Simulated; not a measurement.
## Energy of Fe along an even scaling of the cell

System: Fe (1 atom in the cell).
Method: DFT PBEsol, scalar-relativistic, plane waves, PAW, spin-polarised.

The 7 runs differ only in the geometry, by an even scaling of the cell at fixed fractional positions. The structure derives from an entry of the Crystallography Open Database.

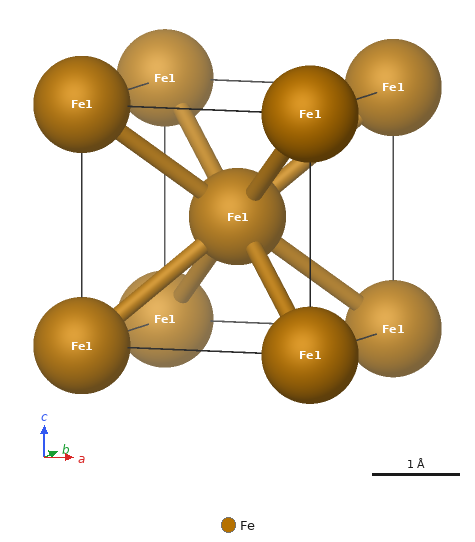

Figure 1. The structure of run 4 (ball-and-stick view of the cell 2 times as large as that of the calculation, set on its symmetry axes, seen slightly off an axis; atoms are numbered from 1 in the order of the input). An atom can appear more than once, as a periodic image.

**Input of run 4**
```yaml
crystal:
  lattice:
    - [-1.4066952618, 1.4066952618, 1.4066952618]
    - [1.4066952618, -1.4066952618, 1.4066952618]
    - [1.4066952618, 1.4066952618, -1.4066952618]
  atoms:
    - { symbol: Fe, position: [0.0, 0.0, 0.0], spin: 2.32 }
basis:
  ecutwfc: 420
kpoints:
  mp_grid: { grid: [20, 20, 20] }
hamiltonian:
  xc: pbesol
scf:
  occupations: { method: gaussian, width: 0.1 }
output:
  forces: true
  stress: true
  eigenvalues: true
  populations: true
magnetization:
  spin_polarized: true
```

Command:
```bash
dft run input.yaml --threads 1 --pin off --max-ram 2560MiB --backend cpu --events-out ev --progress --plain --runs-dir out
```

Lattice vectors (Å) and fractional positions of run 4:
```
  -1.406695    1.406695    1.406695
   1.406695   -1.406695    1.406695
   1.406695    1.406695   -1.406695
Fe  0.000000  0.000000  0.000000
```

Run 5 differs from it as follows:
```diff
-    - [-1.4066952618, 1.4066952618, 1.4066952618]
-    - [1.4066952618, -1.4066952618, 1.4066952618]
-    - [1.4066952618, 1.4066952618, -1.4066952618]
+    - [-1.4202220076, 1.4202220076, 1.4202220076]
+    - [1.4202220076, -1.4202220076, 1.4202220076]
+    - [1.4202220076, 1.4202220076, -1.4202220076]
```

**Results, with one run withheld**

```tsv
run	volume per atom (Å³)	free energy per atom, from the lowest run given (meV)	pressure (GPa)
1	9.513	137.79	39.88
2	9.837	70.05	27.36
3	10.161	25.71	16.78
4	11.134	0.00	−6.12
5	11.459	?	?
6	11.891	54.72	−16.66
7	12.019	68.60	−18.12
```

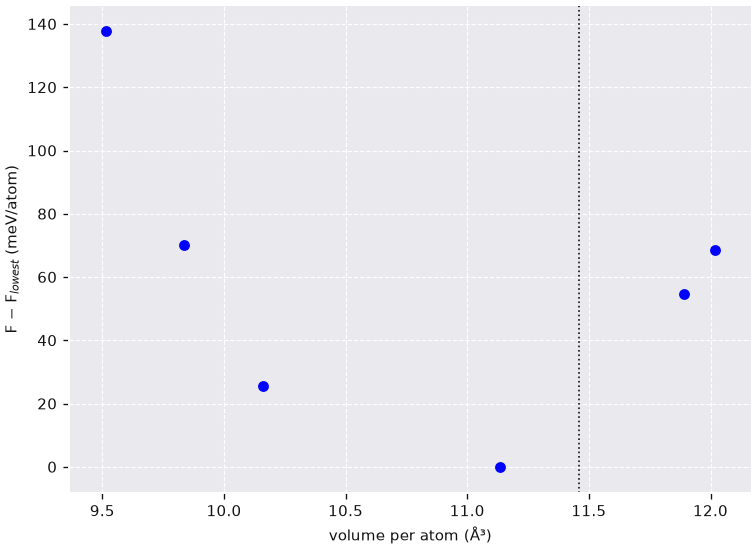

Figure 2. Free energy per atom of the runs given; the dotted line marks run 5.

Estimate the energy of run 5 from the others.

A cubic polynomial in V^(−2/3) (the Birch–Murnaghan form), fitted to the 6 runs given, misses them by at most 0.16 meV per atom. With x = V^(−2/3) − 0.20613 Å⁻², it reads F = −4.8535 + 1405.2 x + 4.1287e+05 x² + 1.206e+06 x³ (meV per atom). At run 5 it gives 17.33 meV per atom, and the run itself gives 17.34. The slope of the fit gives a pressure −dF/dV of −11.05 GPa there, and the run prints −10.89 GPa. The two needn't agree exactly: the fit is approximate, and the printed stress carries an error of its own. The fit has its minimum at 10.820 Å³ per atom, where V d²F/dV² gives 224 GPa: the bulk modulus at this level, since symmetry fixes the shape and the positions.

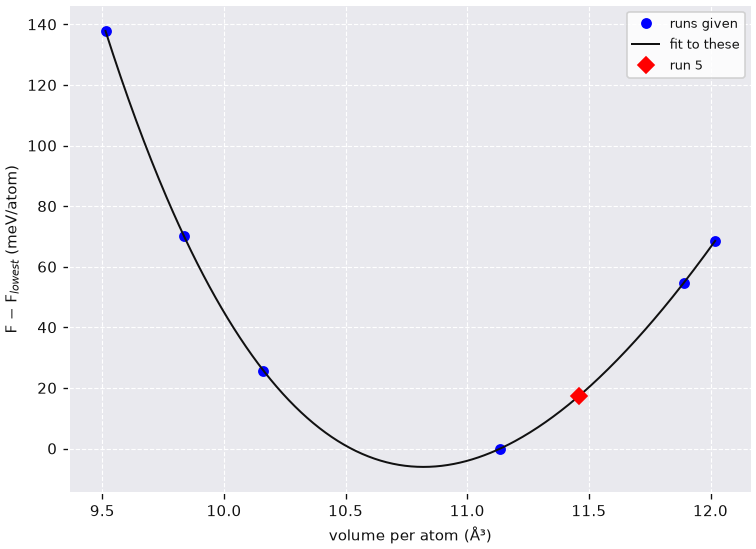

Figure 3. The fit and the withheld run.

**Output, shortened to warnings, some set-up lines, iterations and results (run 5)**
```
Basis set: ecut = 420 eV, 225 PW (Γ), exchange–correlation on 36×36×36 points (8 copies of the dense FFT grid, shifted against one another)
Symmetry: 48 space group operations
k-points: 256 of 8000
Initial density: superposition of atomic densities (chi_scale 0.1, normalization cell)
[...]
SCF iter   1: F=—  HF=-4449.076936 eV  |F-HF|=—  |Δ(HF+E_count)|=         —  Δρ=8.99e-2 (↑8.09e-2 ↓8.99e-2)  dr2=2.02e0  dr2_m=6.81e-2  M=2.053 μB ∫|m|=2.078 μB  β_m=0.30  …
SCF iter   2: F=—  HF=-4448.233107 eV  |F-HF|=—  |Δ(HF+E_count)|=   8.44e-1  Δρ=4.93e-2 (↑4.93e-2 ↓2.75e-2)  dr2=4.64e-2  dr2_m=1.44e-1  M=2.222 μB ∫|m|=2.281 μB  β_m=0.29  …
SCF iter   3: F=—  HF=-4448.441040 eV  |F-HF|=—  |Δ(HF+E_count)|=   2.08e-1  Δρ=2.83e-2 (↑2.83e-2 ↓2.51e-2)  dr2=4.05e-3  dr2_m=7.20e-2  M=2.201 μB ∫|m|=2.267 μB  β_m=0.64  …
SCF iter   4: F=—  HF=-4448.815114 eV  |F-HF|=—  |Δ(HF+E_count)|=   3.74e-1  Δρ=1.55e-2 (↑1.55e-2 ↓2.60e-3)  dr2=2.58e-2  dr2_m=5.00e-3  M=2.217 μB ∫|m|=2.311 μB  β_m=0.82  …
SCF iter   5: F=—  HF=-4448.827180 eV  |F-HF|=—  |Δ(HF+E_count)|=   1.21e-2  Δρ=8.88e-4 (↑5.80e-4 ↓8.88e-4)  dr2=8.01e-6  dr2_m=5.42e-5  M=2.199 μB ∫|m|=2.297 μB  β_m=0.73  …
SCF iter   6: F=—  HF=-4448.827192 eV  |F-HF|=—  |Δ(HF+E_count)|=   1.21e-5  Δρ=2.66e-4 (↑2.66e-4 ↓1.68e-4)  dr2=1.03e-5  dr2_m=2.36e-6  M=2.198 μB ∫|m|=2.296 μB  β_m=0.87  …
SCF iter   7: F=—  HF=-4448.827220 eV  |F-HF|=—  |Δ(HF+E_count)|=   2.80e-5  Δρ=3.68e-5 (↑2.90e-5 ↓3.68e-5)  dr2=3.53e-8  dr2_m=9.83e-8  M=2.197 μB ∫|m|=2.296 μB  β_m=0.87  …
SCF iter   8: F=—  HF=-4448.827220 eV  |F-HF|=—  |Δ(HF+E_count)|=   2.24e-8  Δρ=1.06e-5 (↑7.00e-6 ↓1.06e-5)  dr2=2.42e-8  dr2_m=9.82e-10  M=2.197 μB ∫|m|=2.296 μB  β_m=0.93  …
SCF iter   9: F=-4448.827220 eV  HF=-4448.827220 eV  |F-HF|=2.65e-9  |Δ(HF+E_count)|=   1.02e-8  Δρ=3.20e-6 (↑3.20e-6 ↓2.87e-6)  dr2=3.11e-9  dr2_m=5.55e-12  M=2.197 μB …
SCF 1 converged in 9 iterations: F = -4448.827220 eV  dr2 = 3.11e-9
SCF converged after 9 iterations
Magnetization: 2.1974 μB (9.0987 up, 6.9013 down)
Absolute magnetization: 2.2965 μB (∫|ρ↑−ρ↓|, with the PAW one-centre terms)
Spin contamination: 0.0334 ħ² per cell (⟨S²⟩ above its minimum at these occupations)
Per-site moments (μB) at R_I (Å): [(2.234152281506575, 1.0147073785161524)]
Free energy (F): -4448.827220 eV
Harris-Foulkes:  -4448.827220 eV  (|F-HF|=2.65e-9)
Internal energy: -4448.822199 eV  (E = F + TS)
E sigma→0 (E₀):  -4448.824709 eV
Entropy (-TS):   -0.005021 eV (-5.021 meV/atom)
Fermi energy:    18.184071 eV
--- Per-component energies (eV) ---
  E_band       = -215.701964
  E_kinetic    = 350.287920
  E_local      = -2074.227603  (includes V_loc(G=0)·N_el)
  E_nonlocal   = 219.754268
  E_hartree    = 868.503267
  E_xc         = -117.015283
  E_vxc        = -151.292471  (∫ρ·V_xc dr)
  E_paw        = -1334.818171  (= ΣΔE_a)
  E_vpaw       = -297.234544  (= ΣTr[D̂ρ^β])
  E_aug_tail   = 0.000616  (compensation charges beyond the density's cutoff)
  E_ewald      = -2361.486414
  E_core_change = 0.179202  (= ΣΔE_core)
  E_smearing   = -0.005021  (= −TS)
  E_closure    = 0.000000  (closes the sum)
  Σ components = -4448.827220   (vs F -4448.827220, Δ=0.00e0)
--- Forces (eV/Å), atoms counted from 1 ---
  atom   1  Fe    -0.00000000    -0.00000000    -0.00000000
  max |Σ_I F_I| component: 6.98e-32 eV/Å
--- Stress (GPa, compression-positive) ---
      -10.888045      -0.000000       0.000000
        0.000000     -10.888045       0.000000
        0.000000       0.000000     -10.888045
  P = ⅓ Tr σ = -10.8880 GPa (-108.880 kbar)
--- Löwdin populations: 1 site ---
  site symbol       q [e]    m [muB]
     0     Fe     15.7765     2.2620
  spilling = 0.013971 (of n_electrons = 16.000000)
```

Time and hardware: 7 timed runs behind this (PBEsol single point) took 4.3 to 7.5 s of wall time each (median 4.8 s), on one thread of Arm Neoverse V2 or Intel Xeon 6975P-C (Granite Rapids). The hosts were shared, so the times are rough. The program was a development build.
